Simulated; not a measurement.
Consider Ti$_{2}$AlN.

The calculation's input:

```
crystal:
  lattice:
    - [2.9800311064, 0.0, 0.0]
    - [-1.4900155532, 2.5807826422, 0.0]
    - [0.0, 0.0, 13.62440329]
  atoms:
    - { symbol: Ti, position: [0.3333333333, 0.6666666667, 0.08584332] }
    - { symbol: Ti, position: [0.6666666667, 0.3333333333, 0.58584332] }
    - { symbol: Ti, position: [0.6666666667, 0.3333333333, 0.91415668] }
    - { symbol: Ti, position: [0.3333333333, 0.6666666667, 0.41415668] }
    - { symbol: Al, position: [0.3333333333, 0.6666666667, 0.75] }
    - { symbol: Al, position: [0.6666666667, 0.3333333333, 0.25] }
    - { symbol: "N", position: [0.0, 0.0, 0.0] }
    - { symbol: "N", position: [0.0, 0.0, 0.5] }
basis:
  ecutwfc: 460
kpoints:
  mp_grid: { grid: [12, 12, 4] }
hamiltonian:
  xc: pbe
scf:
  occupations: { method: gaussian, width: 0.1 }
output:
  forces: true
  stress: true
  eigenvalues: true
  write_density: true
  write_potential: true
  elf: true
  volumetric_format: npy
```

Run with:

```sh
dft run input.yaml --threads 2 --pin off --max-ram 5120MiB --backend cpu --events-out ev --progress --plain --runs-dir out
```

Below, planes, directions and counts refer to the conventional cell (a = 2.98 Å, b = 2.98 Å, c = 13.62 Å, α = 90.00°, β = 90.00°, γ = 120.00°).

Space group P6₃/mmc; a structure from a database of computed crystals, not necessarily the ambient phase; computed without spin polarisation.

The calculation used DFT PBE, scalar-relativistic, plane waves, PAW.

> Predict the valence pseudo-density and electron localisation function between the atoms.

Ti–N (2.08 Å): ρ is about 0.55 e/Å³ halfway; the ELF peaks at about 0.80 in the valence shell of N, 0.7 Å from its nucleus, and is about 0.20 at the midpoint: no shared electron pair shows on this line.
Ti–Al (2.82 Å): ρ is about 0.21 e/Å³ halfway; the ELF is about 0.45 at the midpoint.
Ti–Ti (2.90 Å): ρ is about 0.21 e/Å³ halfway; the ELF is about 0.15 at the midpoint (no localised pair shows between them).

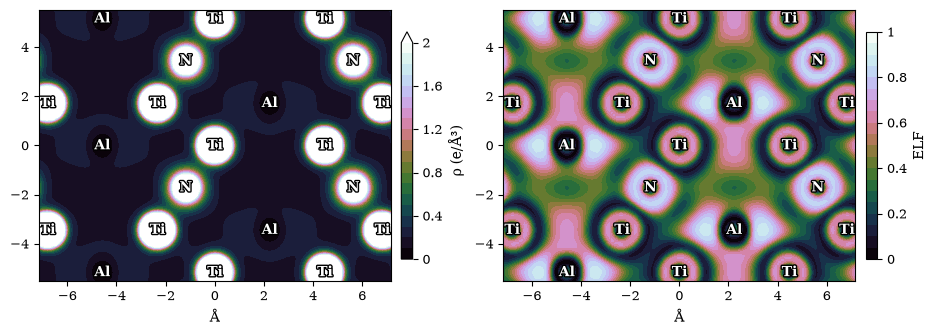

Computed valence pseudo-density and electron localisation function on the (110) plane of the conventional cell, in this order. 

Timing: the PBE single point behind this (8 atoms in its input) took 20 s on 2 threads of Intel Xeon at 2.5 GHz (Skylake/Cascade Lake), with a peak memory of 0.56 GiB. The host was shared, so the time is rough. The program was a development build.
